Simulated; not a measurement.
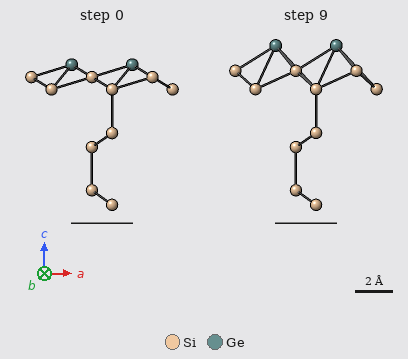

The structure of a slab of composition Si₆Ge (cut from the P6_3/mmc phase) before (left) and after (right) a constrained relaxation, at one scale.

The picture is a ball-and-stick view of the 1 × 2 repeat of the cell, outlined in the plane, without the vacuum, seen along the b axis.

Case: Ge put at a hollow Si-Si site. The slab is the (0 0 1) face of Si with Ge on it. 3 atoms are held fixed.

Method: DFT PBEsol, scalar-relativistic, plane waves, PAW. (plane-wave cutoff 420 eV; k-point mesh 9 × 9 × 1; occupations gaussian; smearing width 0.05 eV; collinear spin; dipole correction; atoms relaxed in a fixed cell; force threshold 0.03 eV/Å; at most 70 steps)

Describe what moved and what it gained.

Answer. The Ge atom moves most: 1.05 Å along the normal (+c). Largest moves by element: Ge 1.05 Å, Si 0.35 Å. The lattice vectors keep their values. Some distances before and after: Ge–Si 2.589 → 3.250 Å, Ge–Si 2.311 → 2.604 Å, Si–Si 2.308 → 2.426 Å. Bond angles that change, for instance: Si–Ge–Si 111.7° → 94.5°, Ge–Si–Ge 111.7° → 94.5°, Si–Si–Ge 68.2° → 80.4°. After 7 accepted moves (9 points after the start) the energy has fallen by 0.814 eV per cell of the calculation. The largest force component left free by the constraints goes from 2.4 to 0.014 eV/Å. The line search rejected the trial step at point 6 of the run, counted from 0. 1 step only repeated the SCF at the same geometry. The run took 2.6 min on 1 thread of AMD EPYC 9R45 96-Core Processor (Zen 5) (shared host), peak memory 0.65 GiB.

Limits of the set-up: the periodic images lie only 3.8 Å apart, so the values are limited by the cell's size.
